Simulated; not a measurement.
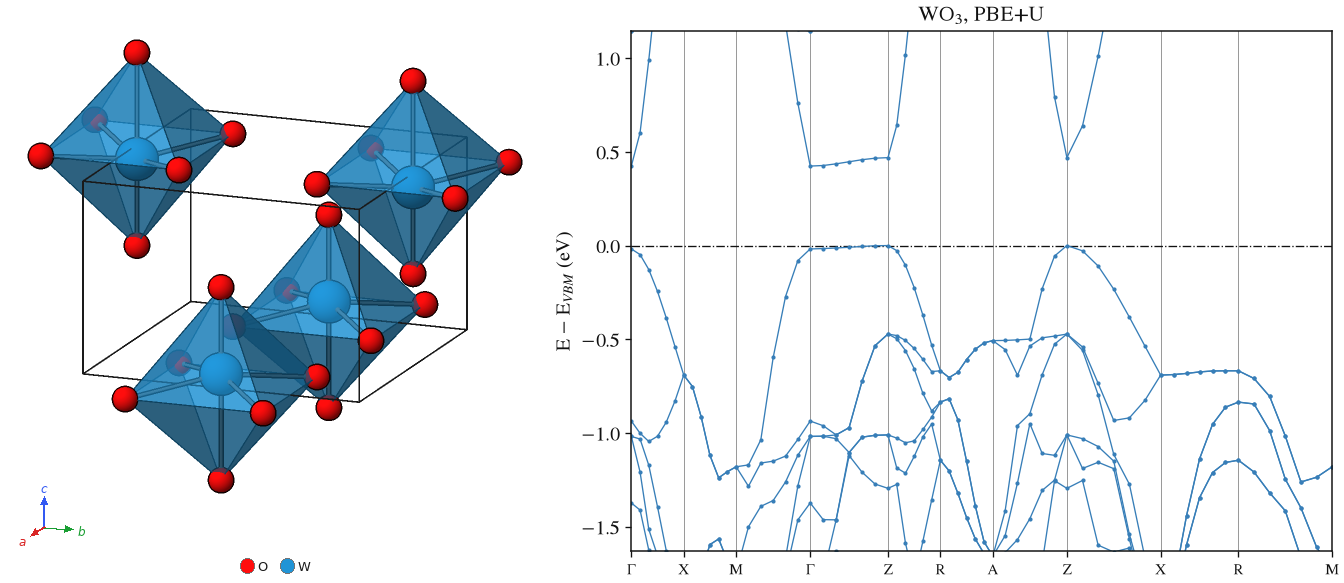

Describe the figure.

Band structure of WO$_{3}$, space group P4/nmm (No. 129), 8 atoms in the cell, beside the structure. Level of theory: DFT with PBE, PAW plane waves, Ueff = 1.35 eV on W d, spin-polarised, 4×4×6 k mesh, 420 eV cutoff. Energies are counted from the top of the valence band. The path runs straight from each named point to the next. The path has few k points, so lines between them are rough.

The material is gapped. The gap along this path is 0.42 eV, from the valence-band top at Z to the conduction-band bottom at Γ; the smallest direct gap, at Γ, is only slightly larger at 0.44 eV. The top valence level at Z is a single band, not degenerate (spin aside). The direct gaps are 0.44 eV at Γ and 0.47 eV at Z.

The atoms aren't at rest in this cell (largest force 4.3 eV/Å), so the relaxed material can differ. The run started without moments. Spin-orbit coupling is left out, which matters for W.

The run behind this (8 atoms in its input) took 3.8 min of wall time on one thread (processor not recorded). The program was a development build.
